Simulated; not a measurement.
Input of the run:

```yaml
crystal:
  lattice:
    - [2.63591123, -2.38737812, 0.0]
    - [2.63591123, 2.38737812, 0.0]
    - [0.0, 0.0, 6.58717491]
  atoms:
    - { symbol: O, position: [0.30650857, 0.69349143, 0.60815661] }
    - { symbol: O, position: [0.69349143, 0.30650857, 0.39184339] }
    - { symbol: O, position: [0.19349143, 0.80650857, 0.10815661] }
    - { symbol: O, position: [0.80650857, 0.19349143, 0.89184339] }
    - { symbol: C, position: [0.5, 0.5, 0.5] }
    - { symbol: C, position: [0.0, 0.0, 0.0] }
hamiltonian:
  xc: pbesol
  pseudopotentials: { kind: paw }
kpoints:
  mp_grid: { grid: [8, 8, 4] }
  band_path:
    path:
      - [[0.0, 0.0, 0.0], [0.4550788467, -0.4550788467, 0.0], [0.0, -0.5, 0.0], [0.0, -0.5, -0.5], [0.4550788467, -0.4550788467, -0.5], [0.0, 0.0, -0.5], [0.0, 0.0, 0.0], [-0.5, -0.5, 0.0], [-0.4550788467, -0.5449211533, 0.0], [-0.4550788467, -0.5449211533, -0.5], [-0.5, -0.5, -0.5], [-0.5, -0.5, 0.0]]
      - [[0.0, 0.0, -0.5], [-0.5, -0.5, -0.5]]
    npoints: 14
scf:
  occupations: { method: fermi_dirac, width: 0.05 }
  n_extra_bands: 15
output:
  forces: true
  stress: true
  eigenvalues: true
  fatbands: true
```

System: CO$_{2}$, space group Cmce (No. 64), 6 atoms in the primitive cell.

Method: PBEsol, built-in PAW, no spin polarisation, no spin-orbit coupling, 8×8×4 k mesh, 420 eV cutoff, Fermi-Dirac smearing of 0.05 eV.

Predict the main features of the band structure and density of states. The path is Γ–X–S–R–A–Z–Γ–Y–X1–A1–T–Y|Z–T.

An insulator. The gap along this path is 6.55 eV and indirect, from the valence-band top at Y to the conduction-band bottom at Γ; the smallest direct gap is 7.11 eV, at Γ. At X the top valence band lies only 0.01 eV lower. The top valence level at Y is a single band, not degenerate (spin aside). The top valence band spans 0.7 eV and the lowest conduction band 1.8 eV. The direct gaps are 8.16 eV at Z, 8.64 eV at A and 8.65 eV at T.

The PAW data sets were made with another functional. LDA, GGA and most meta-GGA functionals understate gaps. The cell comes from a database of computed structures, and whether it is the stable form of this composition wasn't checked. In reduced coordinates of the cell that was run, X is (0.455, −0.455, 0), S is (0, −0.5, 0), R is (0, −0.5, −0.5), A is (0.455, −0.455, −0.5), Z is (0, 0, −0.5), Y is (−0.5, −0.5, 0), X1 is (−0.455, −0.545, 0), A1 is (−0.455, −0.545, −0.5) and T is (−0.5, −0.5, −0.5).

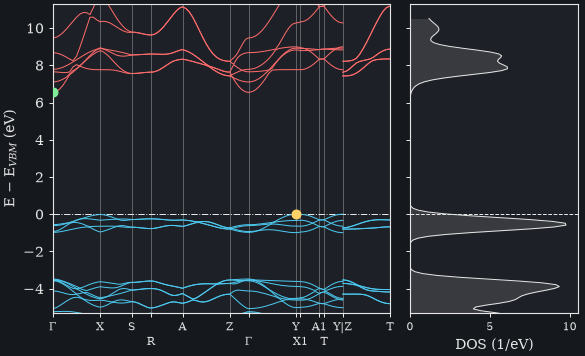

Band structure and density of states. Energies are counted from the top of the valence band. The DOS curve is built from the levels of the k mesh with Gaussians 0.55 eV wide, which also blur the band edges; ripples of that width can come from the mesh.

Time and hardware: the PBEsol band structure behind this (6 atoms in its input) needed 4.7 s of wall time on 2 threads of Intel Xeon 6975P-C (Granite Rapids), with a peak memory of 0.49 GiB. Launch command: `dft run input.yaml --threads 2 --pin off --max-ram 5632MiB --backend cpu --events-out ev --progress --plain --runs-dir out`. The host was shared, so the time is rough. The program was a development build.
